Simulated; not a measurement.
Run report: ZrS$_{2}$, geometry relaxation (part 2 of 3)

ZrS$_{2}$ (slab, 18 atoms in the cell); DFT PBEsol, scalar-relativistic, plane waves, PAW, no spin polarisation; cutoff 420 eV, 7×3×1 k-mesh, Gaussian smearing of 0.05 eV. The structure derives from an entry of the Crystallography Open Database. It belongs to a series of runs on one base structure; here: (1 0 2) slab, atoms relaxed.

Geometry of the input (Å; fractional positions):
```
3.6274  0.0000  0.0000
0.0000  8.6057  0.0000
0.0000  0.0000  27.5100
S  0.0000  0.2931  0.2726
S  0.5000  0.9735  0.3237
Zr 0.5000  0.2665  0.3372
S  0.5000  0.5596  0.3507
S  0.0000  0.2400  0.4018
Zr 0.0000  0.5330  0.4152
S  0.0000  0.8261  0.4287
S  0.5000  0.5065  0.4798
Zr 0.5000  0.7995  0.4933
S  0.5000  0.0926  0.5067
S  0.0000  0.7730  0.5578
Zr 0.0000  0.0660  0.5713
S  0.0000  0.3591  0.5848
S  0.5000  0.0395  0.6359
Zr 0.5000  0.3325  0.6493
S  0.5000  0.6256  0.6628
S  0.0000  0.3060  0.7139
Zr 0.0000  0.5990  0.7274
```

**Output, continued**
```
relax step  22: F+E_penalty+E_count = -35412.42082202 eV  Δ(F+E_penalty+E_count) = -7.120e-4 eV  max|allowed force component| = 2.837e-2 eV/Å  Δτ_max = 0.1077 Å  (11 SCF iters, accepted)
SCF 23 converged in 9 iterations: F = -35412.420885 eV  dr2 = 3.19e-7
relax step  23: F+E_penalty+E_count = -35412.42088454 eV  Δ(F+E_penalty+E_count) = -6.251e-5 eV  max|allowed force component| = 1.745e-2 eV/Å  Δτ_max = 0.0558 Å  (9 SCF iters, dr2 threshold 5.08e-7 eV, accepted)
iter 1 solved again at ethr=2.33e-10 eV; its pass at ethr=3.10e-3 eV (dr2=3.35e-7 eV) is discarded
SCF iter   1: F=—  HF=-35412.420764 eV  |F-HF|=—  |Δ(HF+E_count)|=         —  Δρ=2.79e-6  dr2=3.42e-7  ethr=2.33e-10  p=0.346 e·Å  D=7.30e-2 V/Å  ΔV_dip=-2.01 eV  dr2_dipole=1.26e-7  V_vac-E_F(+/−)=3.77/5.78 eV  ⟨swp⟩=1.0  Hψ=1728  notcnv=0
efield: sawtooth ramp at fractional position 0.9800 (handed on by an earlier solve), width 0.0400; the density the first Hamiltonian is built on has a dipole p = 0.346 e·Å; the dipole correction subtracts the counter field D = 7.30e-2 V/Å, which shifts the + side's vacuum level by -2.01 eV against the − side's; the planar-averaged density in the ramp window peaks in size at 8.9e-7 e/Å³
preconditioner: auto → LDOS  [metal: Δε(μ)=0.005 eV  Ē_g=7.070 eV  σ=0.050 eV  W_gap=0.06  n_scr=122 (ndim 8)  ℏωp=12.4 eV  f_vac=0.493  D(μ)=11.04/eV (n_scr^D=40)  β→1.0]
SCF iter   2: F=—  HF=-35412.420885 eV  |F-HF|=—  |Δ(HF+E_count)|=   1.21e-4  Δρ=2.36e-6  dr2=2.00e-7  ethr=2.33e-10  p=0.346 e·Å  D=7.30e-2 V/Å  ΔV_dip=-2.01 eV  dr2_dipole=6.44e-9  V_vac-E_F(+/−)=3.77/5.78 eV  ⟨swp⟩=2.2  Hψ=1094  notcnv=0
SCF iter   3: F=—  HF=-35412.420885 eV  |F-HF|=—  |Δ(HF+E_count)|=   7.13e-9  Δρ=1.71e-6  dr2=1.16e-7  ethr=1.39e-10  p=0.346 e·Å  D=7.30e-2 V/Å  ΔV_dip=-2.01 eV  dr2_dipole=1.51e-8  V_vac-E_F(+/−)=3.77/5.78 eV  ⟨swp⟩=2.0  Hψ=962  notcnv=0
SCF iter   4: F=-35412.420885 eV  HF=-35412.420885 eV  |F-HF|=1.59e-8  |Δ(HF+E_count)|=  9.17e-10  Δρ=7.52e-7  dr2=2.09e-8  ethr=6.94e-11  p=0.346 e·Å  D=7.30e-2 V/Å  ΔV_dip=-2.01 eV  dr2_dipole=3.72e-9  V_vac-E_F(+/−)=3.77/5.78 eV  ⟨swp⟩=9.0  Hψ=4612  notcnv=0
SCF 24 converged in 4 iterations: F = -35412.420885 eV  dr2 = 2.09e-8
relax step  24: F+E_penalty+E_count = -35412.42088487 eV  Δ(F+E_penalty+E_count) = -3.309e-7 eV  max|allowed force component| = 1.754e-2 eV/Å  Δτ_max = 0.0000 Å  (4 SCF iters, accepted)
```

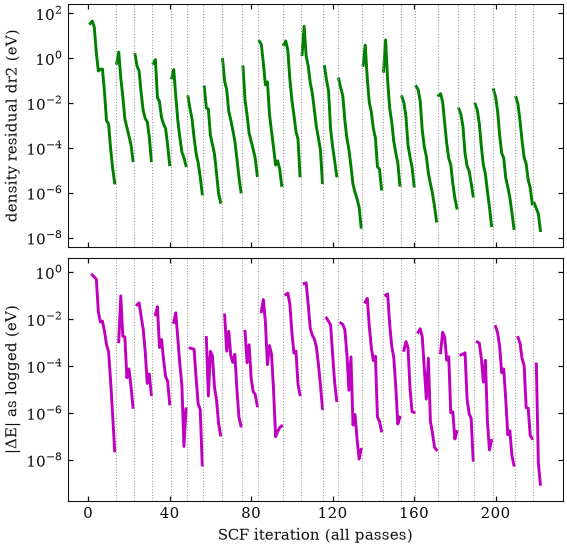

**Figure 1.** Convergence of the self-consistent field: density residual dr2 and size of the energy change against the SCF iteration. The dotted lines part the SCF passes of the relaxation: geometry steps, rejected trials and re-solves on a re-selected basis. The 24 passes take 4 to 13 iterations each, 222 in all.

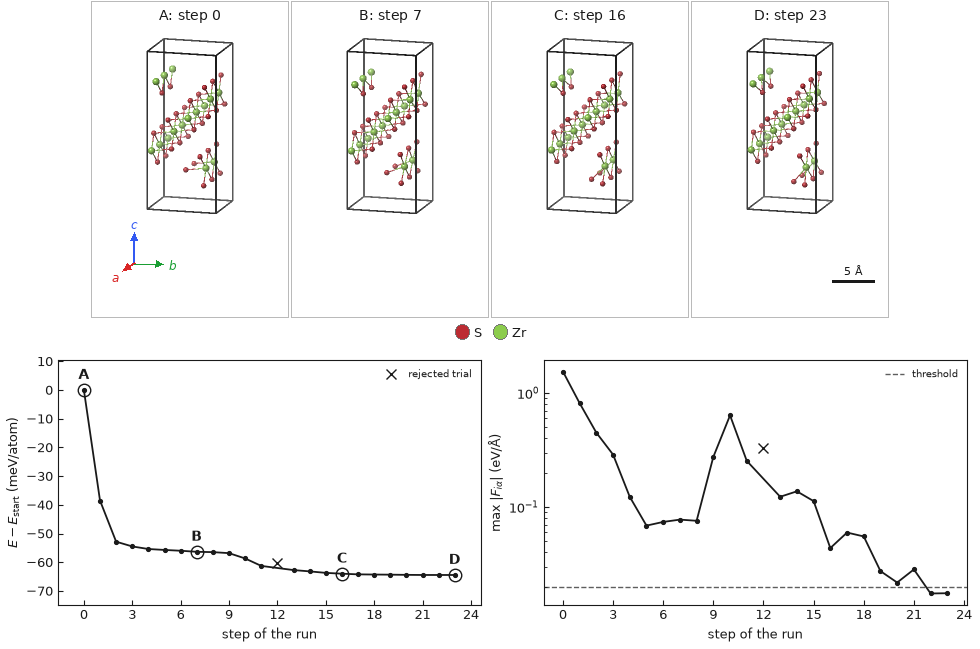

**Figure 2.** Frames of the relaxation (ball-and-stick view of the 2 × 1 repeat of the cell, with the vacuum cut short (origin shifted), seen slightly off an axis) above the curves, on which the letters mark them (the first geometry is step 0 here and step 1 in the log).

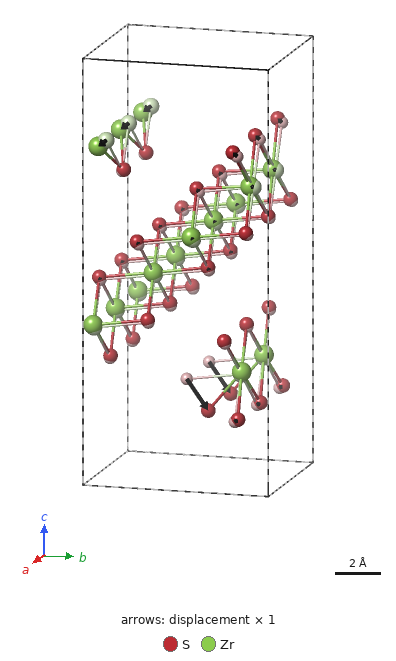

**Figure 3.** Start (faint) and end (solid) with the displacements as black arrows, at true length (ball-and-stick view of the 2 × 1 repeat of the cell, with the vacuum cut short (origin shifted), seen slightly off an axis). The energy falls by 64.4 meV per atom in 23 geometry steps. Largest force component: 1.5 eV/Å at the start, 0.018 eV/Å at the end. The line search rejected the trial step at point 12 (counted from 0) and went back. The largest move is that of S2, 1.71 Å. By element the largest moves are S 1.71 Å, Zr 0.48 Å. The cell stays as it was. Among the contacts that change: Zr15–S16 2.549 → 2.768 Å, S17–Zr18 2.549 → 2.355 Å, S16–Zr18 2.549 → 2.393 Å, S2–Zr3 2.549 → 2.426 Å. Among the angles that change: S2–Zr3–S4 180.0° → 138.0°, S2–Zr3–S5 90.7° → 117.4°, S1–Zr3–S2 89.3° → 63.5°. (Atoms are counted from 1 in the order of the input.)

```
WARN: The output density's exchange-correlation potential varies sharply where the density is thin. Do not read a vacuum level from v_tot or v_xc, or from such a field of the output density. On a cell that repeats whose density bears no net charge and no dipole along the vacuum's axis use v_es (v_loc + v_h of the components); under efield.dipole_correction with no amplitude use v_es + v_field, which holds any external_charges[].barrier, or the levels of the report's work_function block, which leave it out; under a non-zero efield.amplitude the vacuum is tilted and has no level; on a cell that repeats and bears such a dipole with no correction it is tilted too, and efield.dipole_correction with no amplitude gives each side of its ramp a level where efield: is served; in a cell that repeats whose density bears a net charge (total_charge, or a fill off its count) it is curved and has none; of a slab under crystal.periodic whose density bears no net charge use v_es, which has a level on each side, short of where the two are joined; of another it falls or rises all the way out and has none; of a slab beside external_charges read slab_vacuum_level instead, which it has where they leave it neutral. The grid or the basis barely resolves most such structure, and the values can differ between equally converged runs; as a rule a tighter scf.convergence.dr2_threshold does not remove it. Where the density itself ripples (under the LDA too) a higher basis.ecutwfc lessens it. The files hold the spikes' plane waves up to the density's cutoff. Files: v_tot_of_output_density and the like, and their columns of v_z.tsv (output.write_potential); v_xc_of_output_density and the like, and their columns of v_comp_z.tsv (output.write_potential_components). Measured: with its Gaussian average of σ = 0.25 Å subtracted twice, the exchange-correlation potential is over 0.1 eV at 1768 of the grid points where the equally averaged density (valence and model cores) is under 1e-3 e/Å³, and 0.540 eV at the most among them, at an averaged density of 9.5e-4 e/Å³. The input density's (outcome.potential() and, of a run that writes arrays, v_tot and v_xc) is over 0.1 eV, so measured, at 1770 points of its own thin density, 0.540 eV at the most. See output.write_potential in the manual, Limitations
SCF converged after 4 iterations
Free energy (F): -35412.420885 eV
Harris-Foulkes:  -35412.420885 eV  (|F-HF|=1.59e-8)
Internal energy: -35412.407079 eV  (E = F + TS)
E sigma→0 (E₀):  -35412.413982 eV
Entropy (-TS):   -0.013806 eV (-0.767 meV/atom)
Fermi energy:    1.241220 eV
Dipole field:    D = 0.072944 V/Å  (p = 0.346175 e·Å, saw-weighted, corrected)
Work function:   Φ+ = 3.7693 eV   Φ− = 5.7760 eV
Levels:          The Fermi level and band energies are counted from a zero that moves with the ramp; work functions are not
--- Per-component energies (eV) ---
  E_band       = -1929.537997
  E_kinetic    = 3277.934365
  E_local      = -84299.124989  (includes V_loc(G=0)·N_el)
  E_nonlocal   = 826.019109
  E_hartree    = 40502.396058
  E_xc         = -2116.197021
  E_vxc        = -2189.820980  (∫ρ·V_xc dr)
  E_paw        = -24407.938810  (= ΣΔE_a)
  E_vpaw       = -545.607762  (= ΣTr[D̂ρ^β])
  E_aug_tail   = 0.000155  (compensation charges beyond the density's cutoff)
  E_efield     = 0.012626  (sawtooth field / dipole correction)
  E_vefield    = -3.738973  (∫n·V_field dr)
  E_ewald      = 30802.753715
  E_core_change = 1.737714  (= ΣΔE_core)
  E_smearing   = -0.013806  (= −TS)
  E_closure    = -0.000000  (closes the sum)
  Σ components = -35412.420885   (vs F -35412.420885, Δ=0.00e0)
--- Forces (eV/Å), atoms counted from 1 ---
  atom   1  S      0.00000000    -0.00683618     0.01256646
  atom   2  S     -0.00000000     0.00190250    -0.00167768
  atom   3  Zr    -0.00000000    -0.00124335    -0.01753764
  atom   4  S      0.00000000    -0.01486579     0.00367795
  atom   5  S     -0.00000000     0.01008182    -0.00626945
  atom   6  Zr     0.00000000     0.00623913     0.01325025
  atom   7  S      0.00000000     0.00689124     0.00402591
  atom   8  S      0.00000000    -0.00320793    -0.00070464
  atom   9  Zr     0.00000000     0.00831368     0.00919742
  atom  10  S      0.00000000     0.01040052     0.00017491
  atom  11  S     -0.00000000    -0.00771363     0.00384276
  atom  12  Zr    -0.00000000    -0.00382116    -0.01335365
  atom  13  S     -0.00000000     0.00331171    -0.01195104
  atom  14  S     -0.00000000    -0.00385392     0.00532941
  atom  15  Zr    -0.00000000    -0.00852747    -0.00281425
  atom  16  S     -0.00000000     0.00023505     0.00329202
  atom  17  S      0.00000000    -0.00486458     0.00750905
  atom  18  Zr    -0.00000000     0.00760211    -0.00850415
  max |Σ_I F_I| component: 5.36e-5 eV/Å
--- Band table (eV; the first three rows and the last of 8) ---
  k-point 0: bands = ["-48.3748", "-48.2157", "-48.2053", "-48.1942", "-48.1696", "-47.8098", "-26.6050", "-26.5611", "-26.5264", "-26.4397", "-26.3489", "-26.3297", "-26.3086", "-26.2677", "-26.2537", "-26.2425", "-26.2394", "-26.2064", "-26.1780", "-26.1748", "-26.1511", "-25.9474", "-25.9259", "-25.8649", "-12.4861", "-12.3753", "-11.9670", "-11.8104", "-11.5430", "-11.3134", "-11.2637", "-11.0915", "-10.9861", "-10.8482", "-10.7381", "-9.7736", "-4.1228", "-4.0011", "-3.7211", "-3.5446", "-3.3265", "-3.1708", "-2.8890", "-2.7761", "-2.7556", "-2.6214", "-2.5769", "-2.4913", "-2.2847", "-2.2464", "-2.1386", "-2.1253", "-2.0912", "-2.0608", "-1.9655", "-1.9016", "-1.7667", "-1.3292", "-1.2258", "-1.0381", "-0.8609", "-0.7969", "-0.6456", "-0.5665", "-0.3834", "-0.3310", "-0.1411", "-0.0117", "0.0760", "0.0923", "0.7170", "1.1587", "1.2848", "1.3943", "1.5438", "1.8184", "1.9147", "1.9364", "2.0455", "2.5331", "2.6664", "2.7170", "2.7824", "3.0598", "3.1694", "3.5222", "3.6518", "3.9345", "3.9733", "4.0499"]
  k-point 1: bands = ["-48.3748", "-48.2157", "-48.2053", "-48.1942", "-48.1696", "-47.8098", "-26.6050", "-26.5611", "-26.5264", "-26.4397", "-26.3490", "-26.3298", "-26.3085", "-26.2675", "-26.2538", "-26.2425", "-26.2394", "-26.2064", "-26.1780", "-26.1748", "-26.1511", "-25.9474", "-25.9259", "-25.8649", "-12.4800", "-12.2958", "-12.0074", "-11.8156", "-11.5914", "-11.3019", "-11.2566", "-11.1097", "-10.9646", "-10.8919", "-10.7472", "-9.7739", "-4.0918", "-3.8535", "-3.6120", "-3.4684", "-3.2203", "-3.0270", "-2.9968", "-2.7118", "-2.6492", "-2.5876", "-2.4921", "-2.4793", "-2.3994", "-2.2583", "-2.2442", "-2.1552", "-2.1503", "-2.0507", "-1.9907", "-1.9579", "-1.8320", "-1.4999", "-1.3176", "-1.0500", "-0.8664", "-0.8104", "-0.7584", "-0.5568", "-0.5224", "-0.3475", "-0.2702", "-0.1368", "0.0676", "0.0884", "0.7344", "1.1346", "1.2851", "1.3925", "1.6413", "1.8572", "1.8872", "2.0059", "2.0694", "2.5142", "2.6363", "2.6818", "2.7834", "3.0333", "3.1394", "3.5256", "3.5258", "3.8562", "3.9566", "4.0475"]
  k-point 2: bands = ["-48.3722", "-48.2126", "-48.2032", "-48.1932", "-48.1676", "-47.8076", "-26.6152", "-26.5526", "-26.5509", "-26.4310", "-26.3561", "-26.3222", "-26.3024", "-26.2815", "-26.2697", "-26.2572", "-26.2498", "-26.2233", "-26.2033", "-26.1915", "-26.1735", "-25.9417", "-25.9215", "-25.9045", "-12.3270", "-12.2592", "-11.8548", "-11.7290", "-11.4461", "-11.2656", "-11.1823", "-11.0485", "-11.0113", "-10.8620", "-10.7759", "-9.8577", "-3.9598", "-3.7947", "-3.5270", "-3.4284", "-3.2689", "-3.1049", "-3.0284", "-2.8888", "-2.8552", "-2.7609", "-2.7392", "-2.5319", "-2.4809", "-2.4243", "-2.1811", "-2.1073", "-2.0006", "-1.9525", "-1.8884", "-1.7928", "-1.7086", "-1.5808", "-1.4707", "-1.2616", "-1.2471", "-1.1194", "-1.1044", "-1.0455", "-0.6371", "-0.5407", "-0.3564", "-0.2693", "-0.0577", "0.2245", "0.9686", "1.2390", "1.3925", "1.5532", "1.9142", "1.9566", "2.0790", "2.2610", "2.3343", "2.5021", "2.5831", "2.5924", "2.9126", "3.0753", "3.1944", "3.3700", "3.6816", "3.7637", "4.0635", "4.1962"]
  k-point 7: bands = ["-48.3614", "-48.1978", "-48.1951", "-48.1907", "-48.1597", "-47.7988", "-26.7664", "-26.5664", "-26.5245", "-26.4644", "-26.4434", "-26.3845", "-26.3566", "-26.2973", "-26.2835", "-26.2681", "-26.2576", "-26.2508", "-26.2335", "-26.2328", "-26.2279", "-26.0558", "-25.9276", "-25.8968", "-11.8300", "-11.5266", "-11.3748", "-11.2459", "-11.2157", "-11.1089", "-11.0475", "-10.9594", "-10.8848", "-10.7831", "-10.6901", "-10.5225", "-4.0553", "-3.9280", "-3.7567", "-3.6584", "-3.5213", "-3.4181", "-3.2024", "-3.0794", "-2.9031", "-2.7873", "-2.7112", "-2.6155", "-2.4397", "-2.3751", "-2.2400", "-2.1327", "-2.0315", "-2.0012", "-1.9613", "-1.8982", "-1.8357", "-1.7371", "-1.7188", "-1.6184", "-1.5817", "-1.5284", "-1.3919", "-1.3399", "-1.1133", "-1.0016", "-0.9269", "-0.8412", "-0.6982", "-0.5161", "0.8445", "1.0208", "1.2722", "1.3779", "1.6115", "1.9042", "2.0002", "2.3240", "2.6351", "2.8508", "3.1527", "3.2316", "3.3716", "3.7648", "3.8215", "3.8993", "4.0000", "4.1145", "4.1777", "4.3058"]
--- Relaxed structure (24 steps of the walk, 23 accepted, 0 SCFs on fresh bases) ---
  F+E_penalty+E_count = -35412.42088487 eV   max|allowed force component| = 1.754e-2 eV/Å
  atoms:
    - { symbol: S, position: [3.3671397129508447e-18, 0.31010546366730446, 0.2766269343434175] }
    - { symbol: S, position: [0.5, 1.08935050931833, 0.27327070889391414] }
    - { symbol: Zr, position: [0.5, 0.2694297626045114, 0.3411327930558905] }
    - { symbol: S, position: [0.5, 0.5621485556009371, 0.3544531703067116] }
    - { symbol: S, position: [3.015903504916929e-18, 0.23559900645498136, 0.4053567992487233] }
    - { symbol: Zr, position: [3.411071900580486e-18, 0.5287693590289101, 0.4192867518078997] }
    - { symbol: S, position: [3.476439411390001e-18, 0.8223011566997797, 0.4328250125788154] }
    - { symbol: S, position: [0.5, 0.5016632097251472, 0.4839960093004984] }
    - { symbol: Zr, position: [0.5, 0.7939167755055129, 0.49714475191700175] }
    - { symbol: S, position: [0.5, 0.08772807797552425, 0.5113156510564405] }
    - { symbol: S, position: [3.483364138693165e-18, 0.7652956245979954, 0.5619802513102992] }
    - { symbol: Zr, position: [3.26686663846759e-18, 0.058149235057858045, 0.5751837518810736] }
    - { symbol: S, position: [1.98131811036684e-18, 0.35256356959862023, 0.5871175817866652] }
    - { symbol: S, position: [0.5, 0.026912264748776414, 0.6410632307522182] }
    - { symbol: Zr, position: [0.5, 0.31519555921900055, 0.6504639240636083] }
    - { symbol: S, position: [0.5, 0.6334128907633119, 0.6651542283632962] }
    - { symbol: S, position: [5.221904451625034e-18, 0.28247272675990076, 0.720113315772554] }
    - { symbol: Zr, position: [-9.17785980632851e-18, 0.5559360878735986, 0.7164718975609736] }
```

**Trajectory as extended XYZ (Å, eV, eV/Å), 12 of the 24 frames kept, from step=1 to step=24**
```
18
Lattice="3.6274 0.0000 0.0000 0.0000 8.6057 0.0000 0.0000 0.0000 27.5100" Properties=species:S:1:pos:R:3:forces:R:3 step=1 energy=-35411.26086
S     0.0000    2.5219    7.5000    0.0000  -0.4746   0.8135
S     1.8137    8.3772    8.9061    0.0000   0.9019  -0.0995
Zr    1.8137    2.2935    9.2764    0.0000  -0.8343  -1.0748
S     1.8137    4.8154    9.6467    0.0000   0.4137   0.2417
S     0.0000    2.0650   11.0528    0.0000   0.2497   0.4928
Zr    0.0000    4.5870   11.4231    0.0000  -0.5073  -0.5196
S     0.0000    7.1089   11.7934    0.0000   0.2390   0.1744
S     1.8137    4.3585   13.1996    0.0000   0.1621   0.2769
Zr    1.8137    6.8804   13.5699    0.0000  -0.3022  -0.5117
S     1.8137    0.7967   13.9402    0.0000   0.1831   0.2886
S     0.0000    6.6520   15.3463    0.0000   0.1157   0.2887
Zr    0.0000    0.5682   15.7166    0.0000  -0.2287  -0.5919
S     0.0000    3.0902   16.0869    0.0000   0.2182   0.3106
S     1.8137    0.3398   17.4930    0.0000   0.1191   0.4129
Zr    1.8137    2.8617   17.8633    0.0000  -0.1859  -0.9425
S     1.8137    5.3837   18.2336    0.0000   0.4144   0.8924
S     0.0000    2.6333   19.6397    0.0000   1.0618   1.0879
Zr    0.0000    5.1552   20.0100    0.0000  -1.5458  -1.5397
```

Run time: the PBEsol relaxation behind this (18 atoms in its input) took 11 min on 2 threads of Intel Xeon 6975P-C (Granite Rapids), with a peak memory of 1.5 GiB. The command was `dft run input.yaml --threads 2 --pin off --max-ram 5120MiB --backend cpu --events-out ev --progress --plain --runs-dir out`. The host was shared, so the time is rough. The program was a development build.
